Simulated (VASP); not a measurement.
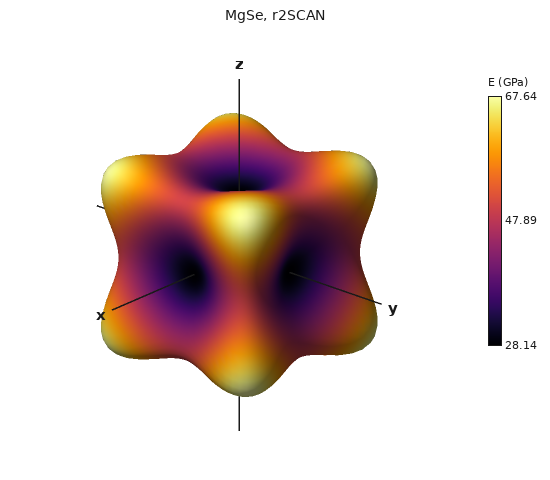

The plot gives the computed Young's modulus as a surface whose radius and colour give its value in each direction for MgSe, space group F-43m (No. 216).

The given structure:
```
CELL_PARAMETERS angstrom
0.00000 2.96957 2.96957
2.96957 0.00000 2.96957
2.96957 2.96957 0.00000
ATOMIC_POSITIONS crystal
Se 0.75000 0.75000 0.75000
Mg 0.00000 0.00000 0.00000
```

Method: plane-wave DFT, no spin polarisation; elastic constants in Voigt order on the axes of the given cell (VASP 6.6.1). Level: r2SCAN.

- k mesh: 6×6×6
- occupations: Gaussian
- smearing width: 0.05 eV
- potentials: VASP PAW PBE potentials, recommended
- wave cutoff: 600 eV
- read at: relaxed cell

The cell shown is the relaxed one, at which the result was read.

> Between which limits does E lie over all directions?

Over all directions E runs from 28 to 68 GPa, a ratio of 2.4.

> What is E along the Cartesian axes and along their diagonal?

E is 28 GPa along x, y and z alike, and 68 GPa along the body diagonal x + y + z.

Cost: the r2SCAN elastic-constant run behind this (2 atoms in its input) took 16 min of wall time on one MPI rank of Intel Xeon 6975P-C (Granite Rapids). The command was `mpirun -np 1 vasp_std > vasp.out`. The host was shared with other jobs, which can slow a run.
